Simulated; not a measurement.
**BaF2: one change and its effect**

System: BaF2 (Fm-3m, 3 atoms in the cell).
Method of run 1: DFT PBE, scalar-relativistic, plane waves, PAW, no spin polarisation.

The structure derives from an entry of the Crystallography Open Database. Text and figures count atoms from 1; the logs count them from 0 in places.

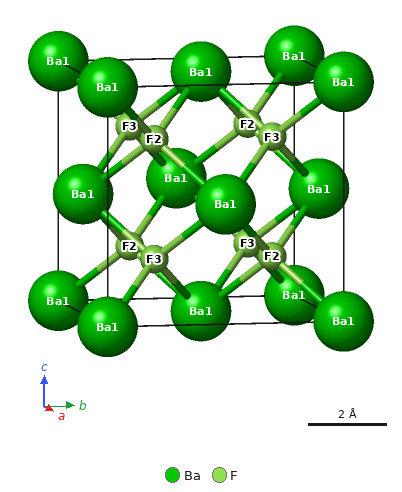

Figure 1. The structure as given in the input (ball-and-stick view of the cell 4 times as large as that of the calculation, set on its symmetry axes, seen slightly off an axis; atoms are numbered from 1 in the order of the input). An atom can appear more than once, as a periodic image. Near neighbours in the periodic cell (some may lie outside the picture): Ba has 8 F at 2.68 Å; F has 4 Ba at 2.68 Å.

Input, run 1:
```yaml
crystal:
  lattice:
    - [0.0, 3.10005, 3.10005]
    - [3.10005, 0.0, 3.10005]
    - [3.10005, 3.10005, 0.0]
  atoms:
    - { symbol: Ba, position: [0.0, 0.0, 0.0] }
    - { symbol: F, position: [0.25, 0.25, 0.25] }
    - { symbol: F, position: [0.75, 0.75, 0.75] }
basis:
  ecutwfc: 420
kpoints:
  mp_grid: { grid: [6, 6, 6] }
hamiltonian:
  xc: pbe
scf:
  occupations: { method: gaussian, width: 0.05 }
output:
  forces: true
  stress: true
  eigenvalues: true
```

Command:
```bash
dft run input.yaml --threads 1 --pin off --max-ram 2560MiB --backend cpu --events-out ev --progress --plain --runs-dir out
```

Hardware: 1 thread of Arm Neoverse V2, 24 GiB of memory available, shared host.

Output, shortened to warnings, some set-up lines, iterations and results (run 1):
```
Basis set: ecut = 420 eV, 1211 PW (Γ), exchange–correlation on 60×60×60 points (8 copies of the dense FFT grid, shifted against one another)
Symmetry: 48 space group operations
k-points: 16 of 216
Initial density: superposition of atomic densities (neutral atoms: chi_scale 0, normalization atom), corrected by the library's trained network
[...]
SCF iter   1: F=—  HF=-7572.403705 eV  |F-HF|=—  |Δ(HF+E_count)|=         —  Δρ=6.49e-4  dr2=2.11e-4  ethr=1.77e-3  ⟨swp⟩=7.4  Hψ=1769  notcnv=0
SCF iter   2: F=—  HF=-7572.404220 eV  |F-HF|=—  |Δ(HF+E_count)|=   5.14e-4  Δρ=9.61e-4  dr2=3.73e-4  ethr=8.78e-7  ⟨swp⟩=2.1  Hψ=598  notcnv=0
SCF iter   3: F=—  HF=-7572.404173 eV  |F-HF|=—  |Δ(HF+E_count)|=   4.62e-5  Δρ=2.59e-4  dr2=2.78e-5  ethr=8.78e-7  ⟨swp⟩=2.0  Hψ=351  notcnv=0
SCF iter   4: F=—  HF=-7572.404344 eV  |F-HF|=—  |Δ(HF+E_count)|=   1.71e-4  Δρ=1.56e-4  dr2=1.25e-5  ethr=1.16e-7  ⟨swp⟩=2.3  Hψ=445  notcnv=0
SCF iter   5: F=—  HF=-7572.404342 eV  |F-HF|=—  |Δ(HF+E_count)|=   1.87e-6  Δρ=6.74e-5  dr2=2.19e-6  ethr=5.22e-8  ⟨swp⟩=2.6  Hψ=345  notcnv=0
SCF iter   6: F=—  HF=-7572.404342 eV  |F-HF|=—  |Δ(HF+E_count)|=   4.11e-7  Δρ=2.70e-5  dr2=3.78e-7  ethr=9.11e-9  ⟨swp⟩=2.4  Hψ=330  notcnv=0
SCF iter   7: F=-7572.404342 eV  HF=-7572.404342 eV  |F-HF|=2.39e-8  |Δ(HF+E_count)|=   9.41e-8  Δρ=7.14e-6  dr2=2.68e-8  ethr=4.17e-10  ⟨swp⟩=3.7  Hψ=1174  notcnv=0
SCF 1 converged in 7 iterations: F = -7572.404342 eV  dr2 = 2.68e-8
SCF converged after 7 iterations
Free energy (F): -7572.404342 eV
Harris-Foulkes:  -7572.404342 eV  (|F-HF|=2.39e-8)
Internal energy: -7572.404342 eV  (E = F + TS)
E sigma→0 (E₀):  -7572.404342 eV
Fermi energy:    6.534489 eV
--- Per-component energies (eV) ---
  E_band       = -101.601452
  E_kinetic    = 583.814039
  E_local      = -1550.071020  (includes V_loc(G=0)·N_el)
  E_nonlocal   = 203.535344
  E_hartree    = 585.980673
  E_xc         = -330.125261
  E_vxc        = -343.236590  (∫ρ·V_xc dr)
  E_paw        = -5626.601244  (= ΣΔE_a)
  E_vpaw       = -167.602015  (= ΣTr[D̂ρ^β])
  E_aug_tail   = 0.004137  (compensation charges beyond the density's cutoff)
  E_ewald      = -1438.941011
  E_smearing   = -0.000000  (= −TS)
  E_closure    = -0.000000  (closes the sum)
  Σ components = -7572.404342   (vs F -7572.404342, Δ=0.00e0)
--- Forces (eV/Å), atoms counted from 1 ---
  atom   1  Ba    -0.00000000    -0.00000000    -0.00000000
  atom   2  F      0.00000000    -0.00000000    -0.00000000
  atom   3  F     -0.00000000    -0.00000000     0.00000000
  max |Σ_I F_I| component: 9.25e-18 eV/Å
--- Stress (GPa, compression-positive) ---
        1.271082       0.000000      -0.000000
       -0.000000       1.271082       0.000000
       -0.000000       0.000000       1.271082
  P = ⅓ Tr σ = 1.2711 GPa (12.711 kbar)
```

For run 2 the input was changed thus:
```diff
-  mp_grid: { grid: [6, 6, 6] }
+  mp_grid: { grid: [8, 8, 8] }
```

Predict how the results change.

The energy doesn't change within 0.01 meV per atom. The number of SCF iterations is the same. The irreducible k-points go from 16 to 29.

Output, shortened to warnings, some set-up lines, iterations and results (run 2):
```
Basis set: ecut = 420 eV, 1211 PW (Γ), exchange–correlation on 60×60×60 points (8 copies of the dense FFT grid, shifted against one another)
Symmetry: 48 space group operations
k-points: 29 of 512
Initial density: superposition of atomic densities (neutral atoms: chi_scale 0, normalization atom), corrected by the library's trained network
[...]
SCF iter   1: F=—  HF=-7572.403684 eV  |F-HF|=—  |Δ(HF+E_count)|=         —  Δρ=6.17e-4  dr2=1.88e-4  ethr=1.77e-3  ⟨swp⟩=7.6  Hψ=3213  notcnv=0
SCF iter   2: F=—  HF=-7572.404191 eV  |F-HF|=—  |Δ(HF+E_count)|=   5.08e-4  Δρ=8.85e-4  dr2=3.15e-4  ethr=7.83e-7  ⟨swp⟩=2.0  Hψ=1072  notcnv=0
SCF iter   3: F=—  HF=-7572.404161 eV  |F-HF|=—  |Δ(HF+E_count)|=   3.04e-5  Δρ=2.29e-4  dr2=2.10e-5  ethr=7.83e-7  ⟨swp⟩=2.0  Hψ=637  notcnv=0
SCF iter   4: F=—  HF=-7572.404332 eV  |F-HF|=—  |Δ(HF+E_count)|=   1.71e-4  Δρ=1.49e-4  dr2=1.14e-5  ethr=8.76e-8  ⟨swp⟩=2.0  Hψ=819  notcnv=0
SCF iter   5: F=—  HF=-7572.404330 eV  |F-HF|=—  |Δ(HF+E_count)|=   1.66e-6  Δρ=6.57e-5  dr2=2.06e-6  ethr=4.75e-8  ⟨swp⟩=2.3  Hψ=605  notcnv=0
SCF iter   6: F=—  HF=-7572.404330 eV  |F-HF|=—  |Δ(HF+E_count)|=   3.89e-7  Δρ=2.54e-5  dr2=3.34e-7  ethr=8.56e-9  ⟨swp⟩=2.5  Hψ=610  notcnv=0
SCF iter   7: F=-7572.404330 eV  HF=-7572.404330 eV  |F-HF|=2.09e-8  |Δ(HF+E_count)|=   8.36e-8  Δρ=6.69e-6  dr2=2.34e-8  ethr=4.17e-10  ⟨swp⟩=6.4  Hψ=2459  notcnv=0
SCF 1 converged in 7 iterations: F = -7572.404330 eV  dr2 = 2.34e-8
SCF converged after 7 iterations
Free energy (F): -7572.404330 eV
Harris-Foulkes:  -7572.404330 eV  (|F-HF|=2.09e-8)
Internal energy: -7572.404330 eV  (E = F + TS)
E sigma→0 (E₀):  -7572.404330 eV
Fermi energy:    6.544987 eV
--- Per-component energies (eV) ---
  E_band       = -101.601344
  E_kinetic    = 583.814599
  E_local      = -1550.070672  (includes V_loc(G=0)·N_el)
  E_nonlocal   = 203.534694
  E_hartree    = 585.980382
  E_xc         = -330.125426
  E_vxc        = -343.236797  (∫ρ·V_xc dr)
  E_paw        = -5626.601033  (= ΣΔE_a)
  E_vpaw       = -167.601819  (= ΣTr[D̂ρ^β])
  E_aug_tail   = 0.004137  (compensation charges beyond the density's cutoff)
  E_ewald      = -1438.941011
  E_smearing   = -0.000000  (= −TS)
  E_closure    = 0.000000  (closes the sum)
  Σ components = -7572.404330   (vs F -7572.404330, Δ=0.00e0)
--- Forces (eV/Å), atoms counted from 1 ---
  atom   1  Ba    -0.00000000     0.00000000     0.00000000
  atom   2  F      0.00000000    -0.00000000     0.00000000
  atom   3  F      0.00000000    -0.00000000    -0.00000000
  max |Σ_I F_I| component: 2.54e-17 eV/Å
--- Stress (GPa, compression-positive) ---
        1.271001      -0.000000       0.000000
       -0.000000       1.271001      -0.000000
        0.000000      -0.000000       1.271001
  P = ⅓ Tr σ = 1.2710 GPa (12.710 kbar)
```

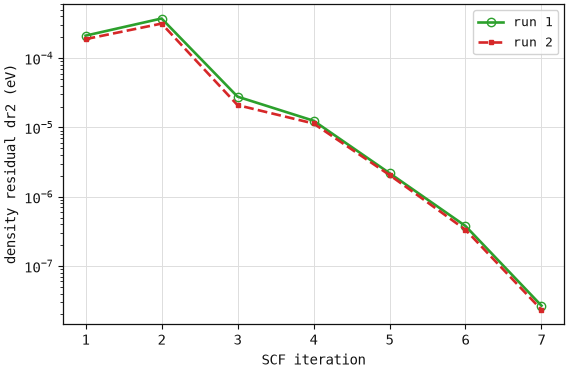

Figure 2. Convergence of the two runs: density residual dr2 against the SCF iteration. Run 1 takes 7 iterations in all, and run 2 takes 7.

The two runs side by side:

```tsv
quantity	run 1	run 2
outcome	converged	converged
free energy per atom (eV)	−2524.1348	−2524.1348
gap on the mesh (eV)	6.85	6.83
pressure (GPa)	1.27	1.27
largest force (eV/Å)	0.000	0.000
SCF iterations	7	7
irreducible k-points	16	29
plane waves at Γ	1211	1211
wall time (shared host)	1 s	1.5 s
```
